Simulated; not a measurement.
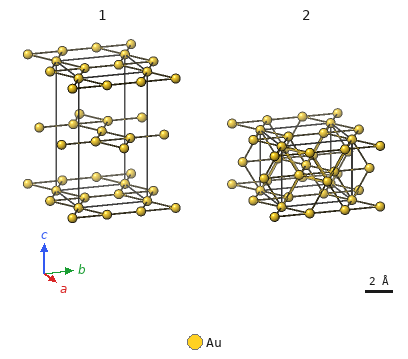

Two geometries of solid Au (set up in Immm) (coarse preliminary run), drawn at one scale. One is the start of a relaxation, the other its converged end. The picture is a ball-and-stick view of the conventional cell (2 times the calculation's cell), seen slightly off an axis. Lengths and directions refer to the drawn axes.

Computed with DFT PBE, scalar-relativistic, plane waves, PAW. Set-up: plane-wave cutoff 420 eV; k-point mesh 6 × 6 × 6; occupations gaussian; smearing width 0.1 eV; no spin polarisation; cell and atoms relaxed; force threshold 0.0325 eV/Å; at most 70 steps.

**Which of the two is the end point?**

Structure 2 is the relaxed one. Case: 2 of 2 K taken out, relaxed. The largest moves relative to the cell, 0.014 Å, are those of Au atoms. The volume changes by −54.2 %, with a 5.023 → 4.783 Å (−4.8 %), b 5.525 → 5.666 Å (+2.6 %), c 10.205 → 4.781 Å (−53.2 %). Some distances before and after: Au–Au 5.283 → 2.779 Å, Au–Au 2.736 → 2.834 Å, Au–Au 2.873 → 2.779 Å, Au–Au 2.789 → 2.833 Å. New near contacts form: Au–Au (5.28 → 2.78 Å). Bond angles that change, for instance: Au–Au–Au 121.9° → 118.7°, Au–Au–Au 58.1° → 61.3°. The space group (tolerance 0.01 Å) goes from Immm (No. 71) to I4/mmm (No. 139). The energy falls by 649 meV per atom in 15 accepted moves (16 points after the start). Largest force component: 0.19 eV/Å at the start, 0.00032 eV/Å at the end. The pressure goes from −4.37 to −0.06 GPa. At 1 point the geometry stayed and the basis and grid were re-selected for the new cell (energy shift of 1.2 meV per atom at most each time).

Cost: the PBE cell relaxation behind this (3 atoms in its input) needed 60 s on 2 threads of AMD EPYC 7R13 (Zen 3), with a peak memory of 0.6 GiB. Launch command: `dft run input.yaml --threads 2 --pin off --max-ram 5120MiB --backend cpu --events-out ev --progress --plain --runs-dir out`. The host was shared, so the time is rough. The program was a development build.
